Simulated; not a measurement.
A series of calculations on CsS

Part 1: Relaxation

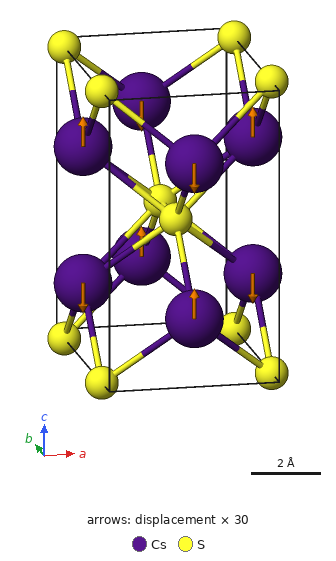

This is a relaxation of solid CsS (set up in Immm). The starting structure is drawn; orange arrows show the displacements (the part carried along by the change of the cell is left out), 30 times their true length.

The picture is a ball-and-stick view of the conventional cell (2 times the calculation's cell), seen slightly off an axis. Lengths and directions refer to the drawn axes.

Case: volume × 0.91, shape and atoms relaxed.

All numbers below come from DFT PBE, scalar-relativistic, plane waves, PAW. Set-up: plane-wave cutoff 420 eV; k-point mesh 6 × 6 × 6; occupations gaussian; smearing width 0.02 eV; no spin polarisation; cell relaxed at fixed volume; force threshold 0.01 eV/Å; at most 30 steps.

**Which element moves most?**

Caesium: up to 0.031 Å, against 0.002 Å for sulfur.

**What did the optimiser do to the structure, and how much energy did it gain?**

The largest moves relative to the cell, 0.031 Å, are those of Cs atoms. By element the largest moves are Cs 0.031 Å, S 0.002 Å. The drawn cell changes at constant volume: a 5.069 → 5.030 Å (−0.8 %), b 7.196 → 7.246 Å (+0.7 %), c 8.794 → 8.802 Å (+0.1 %). Some distances before and after: S–S 2.100 → 2.118 Å, Cs–S 3.429 → 3.437 Å, Cs–S 3.459 → 3.452 Å. The space group stays Immm (No. 71). After 3 accepted moves (4 points after the start) the energy has fallen by 0.9 meV per atom. Largest force component: 0.25 eV/Å at the start, 0.0064 eV/Å at the end. Pressure: 1.60 GPa at the start and 1.39 GPa at the end. The SCF was repeated once at an unchanged geometry on a basis and grid sized afresh for the cell, which shifted the energy by less than 0.05 meV per atom at most. The run took roughly 40 core-seconds on a shared host.

Part 2: Relaxation

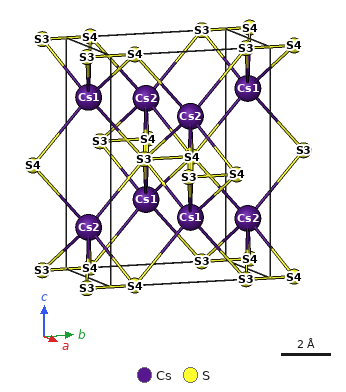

Starting structure of a crystal of CsS (set up in Immm). The picture is a ball-and-stick view of the conventional cell (2 times the calculation's cell), seen slightly off an axis. Lengths and directions refer to the drawn axes.

The calculation used an electronic-structure code, DFT PBE, scalar-relativistic, plane waves, PAW.

The input:
```yaml
crystal:
  lattice:
    - [-2.616, 3.496, 4.8075]
    - [2.616, -3.496, 4.8075]
    - [2.616, 3.496, -4.8075]
  atoms:
    - { symbol: Cs, position: [0.7813, 0.2813, 0.5] }
    - { symbol: Cs, position: [0.2187, 0.7187, 0.5] }
    - { symbol: S, position: [0.8495, 0.0, 0.8495] }
    - { symbol: S, position: [0.1505, 0.0, 0.1505] }
basis:
  ecutwfc: 420
kpoints:
  mp_grid: { grid: [6, 6, 6] }
hamiltonian:
  xc: pbe
scf:
  occupations: { method: gaussian, width: 0.02 }
output:
  forces: true
  stress: true
  eigenvalues: true
relax:
  adjacent_minimum: "off"
  f_tol: 0.005
  max_steps: 80
  cell: { stress_tol: 0.05 }
```

> What does the optimiser find from here?

The largest moves relative to the cell, 0.099 Å, are those of Cs1 and Cs2. Cs2 goes along +c. By element the largest moves are Cs 0.099 Å, S 0.048 Å. Cell: a 5.232 → 5.260 Å (+0.5 %), b 6.992 → 7.398 Å (+5.8 %), c 9.615 → 9.059 Å (−5.8 %). Volume +0.2 %. Near-neighbour distances that change, for instance: Cs1–S3 3.645 → 3.597 Å, S3–S4 2.105 → 2.131 Å. Bond angles that change, for instance: S3–Cs1–S4 84.2° → 94.1°, S3–Cs1–S4 104.1° → 100.4°. The space group stays Immm (No. 71). The energy falls by 9.6 meV per atom in 5 accepted moves (6 points after the start). Largest force component: 0.38 eV/Å at the start, 0.0013 eV/Å at the end. Pressure: 0.16 GPa at the start and 0.00 GPa at the end. At 1 point the geometry stayed and the basis and grid were re-selected for the new cell (energy shift of less than 0.05 meV per atom at most each time).

After the run, drawn alike:

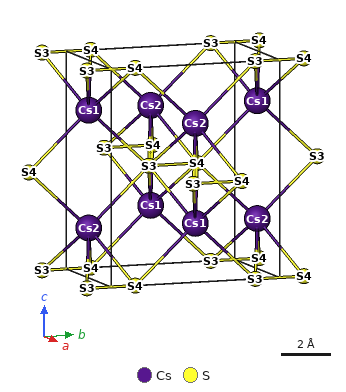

Part 3: A change

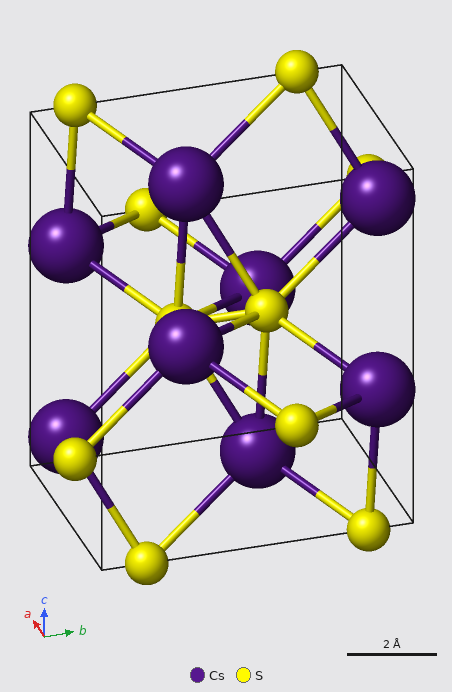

This is crystalline CsS (set up in Immm). Style: ball-and-stick. Shown: the conventional cell (2 times the calculation's cell), from a free direction. Lengths and directions refer to the drawn axes.

Computed with an electronic-structure code, DFT PBE, scalar-relativistic, plane waves, PAW. Settings: plane-wave cutoff 420 eV; k-point mesh 6 × 6 × 6; occupations gaussian; smearing width 0.02 eV; no spin polarisation.

Change: The volume is changed by +10.0 %. The cell's shape and the atoms are relaxed at that volume.

Input
```yaml
crystal:
  lattice:
    - [-2.7189846227, 3.816106976, 4.6716729329]
    - [2.7189846227, -3.816106976, 4.6716729329]
    - [2.7189846227, 3.816106976, -4.6716729329]
  atoms:
    - { symbol: Cs, position: [0.7744674826, 0.2744674826, 0.5] }
    - { symbol: Cs, position: [0.2255325174, 0.7255325174, 0.5] }
    - { symbol: S, position: [0.8582562711, 0.0, 0.8582562711] }
    - { symbol: S, position: [0.1417437289, 0.0, 0.1417437289] }
basis:
  ecutwfc: 420
kpoints:
  mp_grid: { grid: [6, 6, 6] }
hamiltonian:
  xc: pbe
scf:
  occupations: { method: gaussian, width: 0.02 }
output:
  forces: true
  stress: true
  eigenvalues: true
relax:
  adjacent_minimum: "off"
  f_tol: 0.01
  max_steps: 30
  cell: { stress_tol: 0.1, fix: [volume] }
```

Q: What does the calculation give for the changed structure?

A: The energy rises by 13.1 meV per atom. Pressure: 0.0 GPa before, −0.9 GPa after. The volume changes by +10.0 %, with a 5.260 → 5.423 Å (+3.1 %), b 7.398 → 7.649 Å (+3.4 %), c 9.059 → 9.349 Å (+3.2 %). The largest moves relative to the cell, 0.067 Å, are those of Cs1 and Cs2. Cs2 goes along −c. By element the largest moves are Cs 0.067 Å, S 0.031 Å. Among the bonded contacts that change: Cs–S 3.597 → 3.784 Å, Cs–S 3.518 → 3.581 Å, S–S 2.131 → 2.141 Å. The space group stays Immm (No. 71).

The changed structure in the same view:

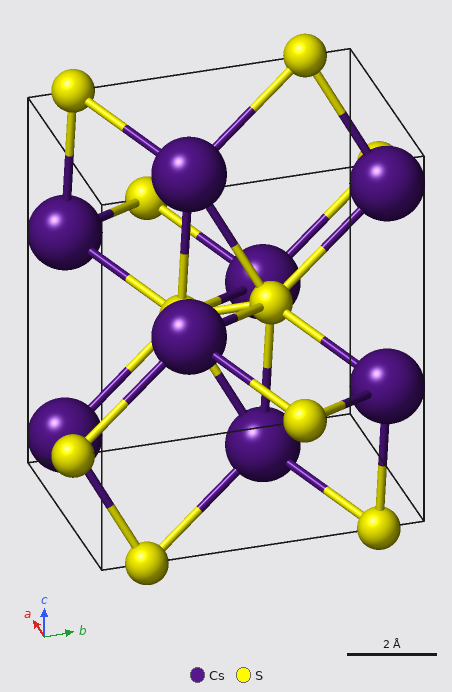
